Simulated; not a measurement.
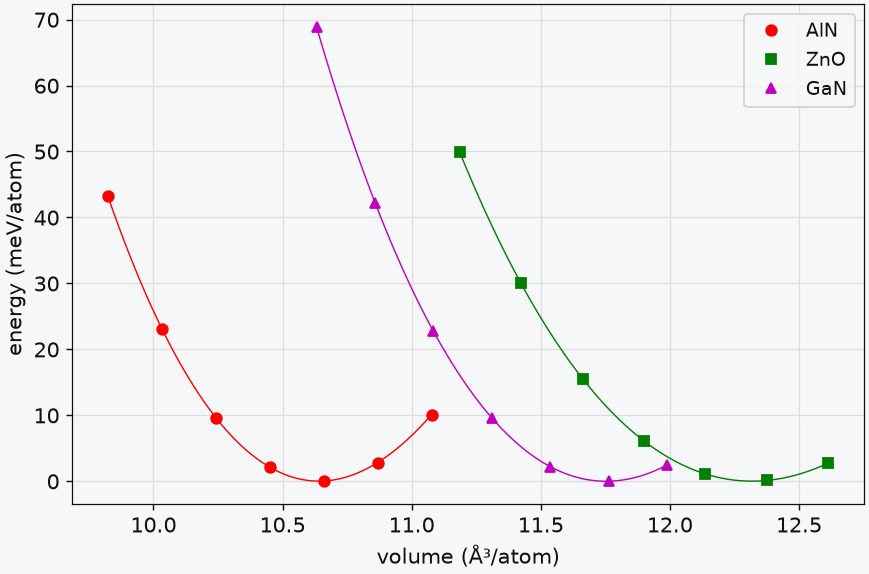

Caption: Energy against volume, with one curve for each compound, for AlN, GaN and ZnO (all in space group P6_3mc (No. 186)).

Settings that differ: AlN: k mesh 10×10×6; ZnO: k mesh 9×9×5; GaN: k mesh 10×10×5.

The fitted equilibrium volumes, smallest first, are AlN 10.641, GaN 11.753, ZnO 12.318 Å³/atom. The fitted bulk moduli, smallest first, are ZnO 129.1, GaN 172.4, AlN 193.3 GPa.

Computed with an electronic-structure code: all-electron LAPW DFT, no spin polarisation; energies at scaled volumes of the given cell, shape and fractions fixed, counted from the fit's minimum, third-order Birch-Murnaghan fit. Level: PBE.

occupations Fermi–Dirac; smearing width 0.05 eV; potentials all electron LAPW, scalar relativistic.

Keep in mind: the atomic fractions, and in a volume scan the shape, are frozen while scaling, which makes layered, chain and framework solids too stiff.

Run times: 3 timed runs behind this (PBE equation of state; inputs of 4 atoms) took 2.5 to 5.5 min of wall time each, on 2 threads of AMD EPYC 7R43 (Zen 3) or Arm Neoverse V1. The hosts were shared, so the times are rough. The program was a development build.
